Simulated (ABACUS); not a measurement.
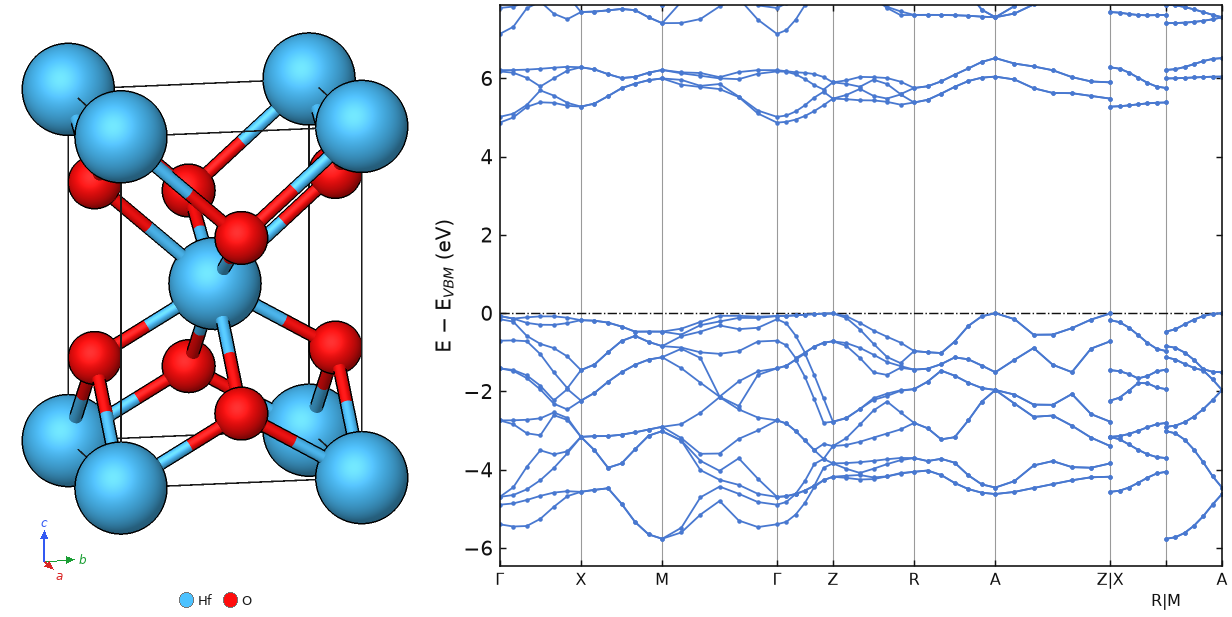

Band structure, beside the structure. Energies are counted from the top of the valence band. The path has few k points, so lines between them are rough.

The ABACUS input:

INPUT:
```
INPUT_PARAMETERS
suffix              HfO2
calculation         nscf
basis_type          pw
pseudo_dir          ./
symmetry            -1
dft_functional      MGGA_X_R2SCAN+MGGA_C_R2SCAN
ecutwfc             97.0
pseudo_rcut         7
nspin               1
nbands              52
ks_solver           dav
smearing_method     fd
smearing_sigma      0.00367493
scf_thr             1e-08
scf_nmax            100
mixing_type         broyden
mixing_beta         0.7
mixing_tau          1
init_chg            file
pw_diag_thr         1e-07
out_band            1
kpar                4
```

STRU:
```
ATOMIC_SPECIES
Hf 178.4900 Hf_ONCV_PBE-1.2.upf
O 15.9990 O_ONCV_PBE-1.2.upf

LATTICE_CONSTANT
1.8897261246

LATTICE_VECTORS
3.5580193300 0.0000000000 0.0000000000
0.0000000000 3.5580193300 0.0000000000
0.0000000000 0.0000000000 5.1718612100

ATOMIC_POSITIONS
Direct

Hf
0.0
2
0.0000000000 0.0000000000 0.0000000000 1 1 1
0.5000000000 0.5000000000 0.5000000000 1 1 1

O
0.0
4
0.0000000000 0.5000000000 0.1972078800 1 1 1
0.5000000000 0.0000000000 0.3027921200 1 1 1
0.5000000000 0.0000000000 0.8027921200 1 1 1
0.0000000000 0.5000000000 0.6972078800 1 1 1
```

KPT:
```
K_POINTS
12
Line
0.00000000 0.00000000 0.00000000 6 // G
0.00000000 0.50000000 0.00000000 6 // X
0.50000000 0.50000000 0.00000000 6 // M
0.00000000 0.00000000 0.00000000 6 // G
0.00000000 0.00000000 0.50000000 6 // Z
0.00000000 0.50000000 0.50000000 6 // R
0.50000000 0.50000000 0.50000000 6 // A
0.00000000 0.00000000 0.50000000 1 // Z
0.00000000 0.50000000 0.00000000 6 // X
0.00000000 0.50000000 0.50000000 1 // R
0.50000000 0.50000000 0.00000000 6 // M
0.50000000 0.50000000 0.50000000 1 // A
```

System: HfO$_{2}$, space group P4_2/nmc (No. 137), 6 atoms in the cell.

ABACUS 3.10.1; r2SCAN, SG15 ONCV 1.2 PBE, no spin polarisation, no spin-orbit coupling, 1320 eV cutoff, Fermi-Dirac smearing of 0.05 eV.

Read off the fundamental gap and say whether it is direct.

An insulator. The gap along this path is 4.87 eV and indirect, from the valence-band top at A to the conduction-band bottom at Γ; the smallest direct gap is 4.94 eV, at Γ. At Z the top valence band lies only 0.01 eV lower.

How much do the top valence band and the lowest conduction band disperse along the path?

The top valence band spans 1.0 eV and the lowest conduction band 1.2 eV.

How many bands meet at the valence-band top?

Two bands meet at the valence-band top at A: it is doubly degenerate (spin aside).

What are the direct gaps at Z, X and M?

The direct gaps are 5.49 eV at Z, 5.46 eV at X and 6.47 eV at M.

The density is read from an earlier self-consistent run, whose mesh may be coarse. The potentials were made for another functional. Spin-orbit coupling is left out, which matters for Hf. LDA, GGA and most meta-GGA functionals understate gaps. The usual form of HfO2 is monoclinic.

A run of the ABACUS calculation behind this (6 atoms in its input, one SCF iteration) took 2.5 min (wall time) on 4 MPI ranks of Intel Xeon Platinum 8375C (Ice Lake). Command: `OMP_NUM_THREADS=1 mpirun -np 4 abacus > log`. The host was shared with other jobs.
